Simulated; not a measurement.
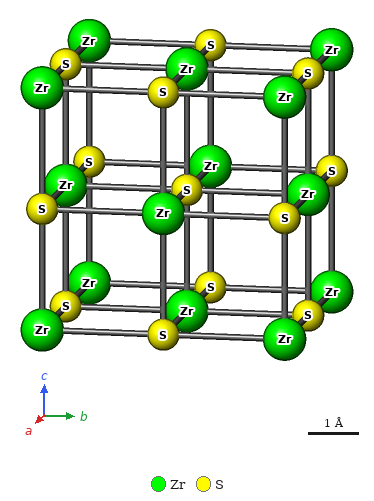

Normal modes of a crystal of ZrS relaxed at 25 GPa, at the zone centre. A ball-and-stick model of the conventional cell (4 times the calculation's cell), seen slightly off an axis. Lengths and directions refer to the drawn axes.

These are results of an electronic-structure code, DFT PBE, scalar-relativistic, plane waves, PAW, not measurements. Set-up: plane-wave cutoff 420 eV; k-point mesh 14 × 14 × 14; occupations fermi dirac; smearing width 0.15 eV; target pressure 25 GPa; no spin polarisation.

The frequencies depend somewhat on the k-mesh and the smearing.

Give the spectrum at this point.

Answer. The calculation's cell holds 2 atoms, so there are 3 optical modes, in 1 level. The optical modes span T₁u. No level is unstable.

```json
{"level": "1", "symmetry": "T₁u", "frequency (cm⁻¹)": "339", "activity": "infrared-active"}
```

In this calculation the crystal has no gap, so free carriers would screen its infrared response.

The modes drawn as arrows (one member of each degenerate set):

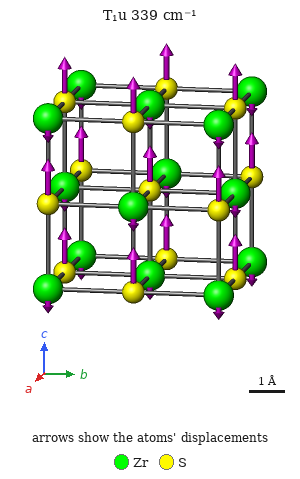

Timing: the PBE phonon run behind this took 58 s (wall time) on one thread of Intel Xeon at 2.5 GHz (Skylake/Cascade Lake), with a peak memory of 0.68 GiB. The command was `dft run input.yaml --threads 1 --pin off --max-ram 3072MiB --backend cpu --events-out ev --progress --plain --runs-dir out`. The host was shared with other jobs. The program was a development build.
